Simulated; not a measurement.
## SnO2: 5 runs along one coordinate

System: SnO2 (R-3m, 3 atoms in the cell).
Method: DFT r2SCAN, scalar-relativistic, plane waves, PAW, no spin polarisation.

The 5 runs differ only in the geometry, by a strain of the cell at fixed fractional positions. Against run 3, the strain is εzz = η. The structure derives from a Materials Project entry.

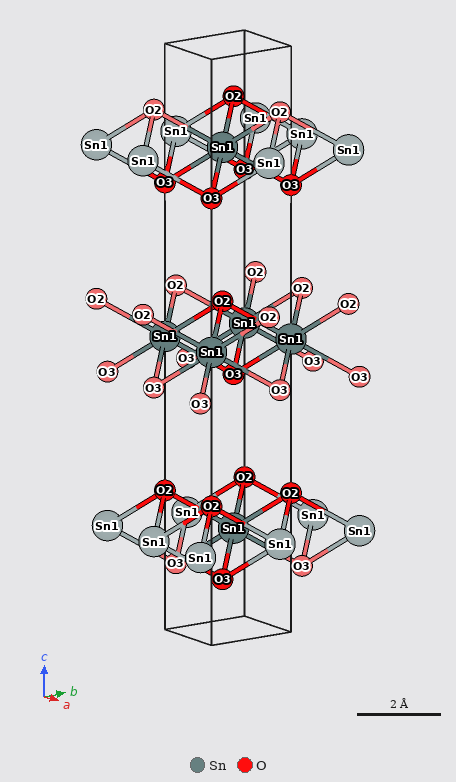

Figure 1. The structure of run 3 (ball-and-stick view of the cell 3 times as large as that of the calculation, set on its symmetry axes, seen slightly off an axis; neighbours outside the cell are drawn fainter; atoms are numbered from 1 in the order of the input). An atom can appear more than once, as a periodic image.

**Input of run 3**
```yaml
crystal:
  lattice:
    - [1.5524093522, 0.8962839574, 4.800592584]
    - [-1.5524093522, 0.8962839574, 4.800592584]
    - [0.0, -1.7925679148, 4.800592584]
  atoms:
    - { symbol: Sn, position: [0.5, 0.5, 0.5] }
    - { symbol: O, position: [0.23717, 0.23717, 0.23717] }
    - { symbol: O, position: [0.76283, 0.76283, 0.76283] }
basis:
  ecutwfc: 500
kpoints:
  mp_grid: { grid: [12, 12, 12] }
hamiltonian:
  xc: r2scan
scf:
  occupations: { method: gaussian, width: 0.05 }
output:
  forces: true
  stress: true
  eigenvalues: true
```

Command:
```bash
dft run input.yaml --threads 1 --pin off --max-ram 2560MiB --backend cpu --events-out ev --progress --plain --runs-dir out
```

Lattice vectors (Å) and fractional positions of run 3:
```
   1.552409    0.896284    4.800593
  -1.552409    0.896284    4.800593
   0.000000   -1.792568    4.800593
Sn  0.500000  0.500000  0.500000
O   0.237170  0.237170  0.237170
O   0.762830  0.762830  0.762830
```

Run 4 differs from it as follows:
```diff
-    - [1.5524093522, 0.8962839574, 4.800592584]
-    - [-1.5524093522, 0.8962839574, 4.800592584]
-    - [0.0, -1.7925679148, 4.800592584]
+    - [1.5524093522, 0.8962839574, 4.9926162874]
+    - [-1.5524093522, 0.8962839574, 4.9926162874]
+    - [0.0, -1.7925679148, 4.9926162874]
```

**Results, with one run withheld**

```csv
run,strain parameter η (%),"free energy per atom, from the lowest run given (meV)",pressure (GPa),gap on the mesh (eV)
1,−8.0000,47.79,22.13,3.45
2,−4.0000,13.63,15.33,3.39
3,0.0000,0.00,9.58,3.33
4,4.0000,?,?,?
5,8.0000,28.58,0.60,3.22
```

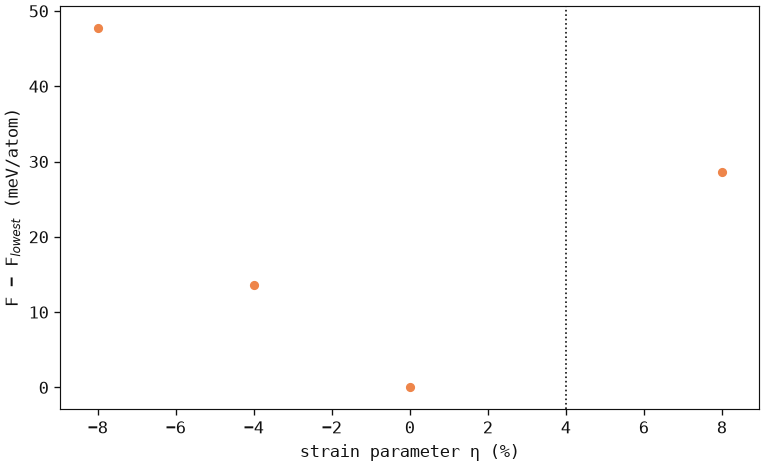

Figure 2. Free energy per atom of the runs given; the dotted line marks run 4.

What should run 4 give?

A quadratic polynomial in the coordinate, fitted to the 4 runs given, misses them by at most 0.42 meV per atom. With x = η + 1.0000, it reads F = 1.4746 − 2.389 x + 0.60072 x² (meV per atom). At run 4 it gives 4.55 meV per atom, and the run itself gives 5.43. The fit has its minimum at η = 0.9884 %. The gap on the mesh goes, without turning, from 3.45 eV in run 1 to 3.22 eV in run 5; run 4 has 3.27 eV. These are gaps of this functional on this mesh, which can miss the band edges; they aren't the measured gap.

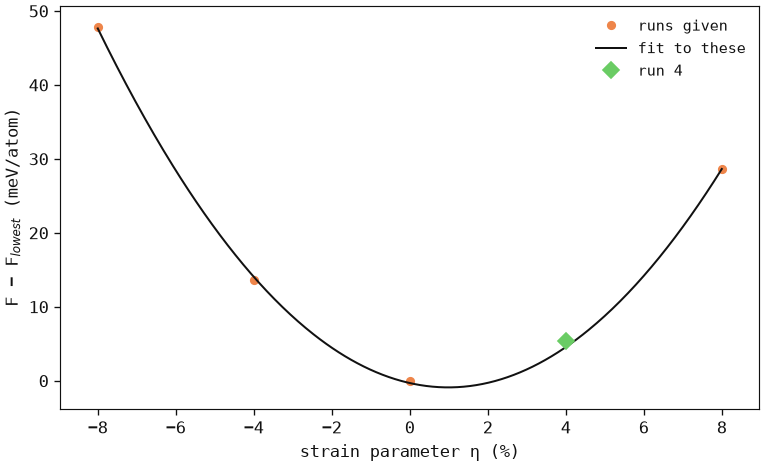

Figure 3. The fit and the withheld run.

**Output, shortened to warnings, some set-up lines, iterations and results (run 4)**
```
Basis set: ecut = 500 eV, 1057 PW (Γ), FFT grids on a1−a3, a2−a3, a3, exchange–correlation on 96×96×160 points (64 copies of the dense FFT grid, shifted against one another)
Symmetry: 12 space group operations
k-points: 189 of 1728
Initial density: superposition of atomic densities (neutral atoms: chi_scale 0, normalization atom), corrected by the library's trained network
[...]
SCF iter   1: F=—  HF=-7175.401166 eV  |F-HF|=—  |Δ(HF+E_count)|=         —  Δρ=9.70e-3  dr2=3.49e-2  dr2_τ=1.33e-1  ethr=1.77e-3  ⟨swp⟩=6.0  Hψ=17286  notcnv=0
SCF iter   2: F=—  HF=-7175.460525 eV  |F-HF|=—  |Δ(HF+E_count)|=   5.94e-2  Δρ=5.61e-3  dr2=4.51e-3  dr2_τ=1.10e-3  ethr=1.34e-4  ⟨swp⟩=2.1  Hψ=7027  notcnv=0
SCF iter   3: F=—  HF=-7175.460494 eV  |F-HF|=—  |Δ(HF+E_count)|=   3.14e-5  Δρ=2.03e-3  dr2=1.15e-3  dr2_τ=7.93e-5  ethr=1.74e-5  ⟨swp⟩=2.5  Hψ=5013  notcnv=0
SCF iter   4: F=—  HF=-7175.460429 eV  |F-HF|=—  |Δ(HF+E_count)|=   6.53e-5  Δρ=4.57e-4  dr2=7.47e-5  dr2_τ=7.08e-6  ethr=4.42e-6  ⟨swp⟩=2.3  Hψ=4454  notcnv=0
SCF iter   5: F=—  HF=-7175.460411 eV  |F-HF|=—  |Δ(HF+E_count)|=   1.80e-5  Δρ=6.71e-5  dr2=5.82e-7  dr2_τ=1.00e-7  ethr=2.87e-7  ⟨swp⟩=2.2  Hψ=4335  notcnv=0
SCF iter   6: F=-7175.460411 eV  HF=-7175.460411 eV  |F-HF|=1.90e-8  |Δ(HF+E_count)|=   2.17e-7  Δρ=1.15e-5  dr2=5.20e-8  dr2_τ=2.73e-9  ethr=3.85e-10  ⟨swp⟩=7.4  Hψ=16473  …
SCF 1 converged in 6 iterations: F = -7175.460411 eV  dr2 = 5.20e-8
SCF converged after 6 iterations
Free energy (F): -7175.460411 eV
Harris-Foulkes:  -7175.460411 eV  (|F-HF|=1.90e-8)
Internal energy: -7175.460411 eV  (E = F + TS)
E sigma→0 (E₀):  -7175.460411 eV
Fermi energy:    7.577916 eV
--- Per-component energies (eV) ---
  E_band       = -144.571486
  E_kinetic    = 542.912171
  E_local      = -2072.385043  (includes V_loc(G=0)·N_el)
  E_nonlocal   = 65.226893
  E_hartree    = 1034.291527
  E_xc         = -518.777966
  E_vxc        = -312.917810  (∫ρ·V_xc dr)
  E_paw        = -4491.292487  (= ΣΔE_a)
  E_vpaw       = -456.072783  (= ΣTr[D̂ρ^β])
  E_aug_tail   = 0.002020  (compensation charges beyond the density's cutoff)
  E_vtau       = 20.090981  (kinetic-family band-sum trace: ∫τ·v_τ [+ j·A + Jᵃ·Aᵃ] dr)
  E_ewald      = -1736.108963
  E_core_change = 0.671438  (= ΣΔE_core)
  E_smearing   = -0.000000  (= −TS)
  E_closure    = -0.000000  (closes the sum)
  Σ components = -7175.460411   (vs F -7175.460411, Δ=0.00e0)
--- Forces (eV/Å), atoms counted from 1 ---
  atom   1  Sn    -0.00000000     0.00000000     0.00000000
  atom   2  O     -0.00000000    -0.00000000    -0.41884498
  atom   3  O      0.00000000     0.00000000     0.41884498
  max |Σ_I F_I| component: 3.34e-29 eV/Å
--- Stress (GPa, compression-positive) ---
        9.251864       0.000000       0.000000
        0.000000       9.251864       0.000000
        0.000000       0.000000      -4.347643
  P = ⅓ Tr σ = 4.7187 GPa (47.187 kbar)
```

Run times: 5 timed runs behind this (r2SCAN single point; inputs of 3 atoms) needed 9.9 to 11 s of wall time each (median 10 s), on one thread of Intel Xeon at 2.7 GHz. The hosts were shared with other jobs. The program was a development build.
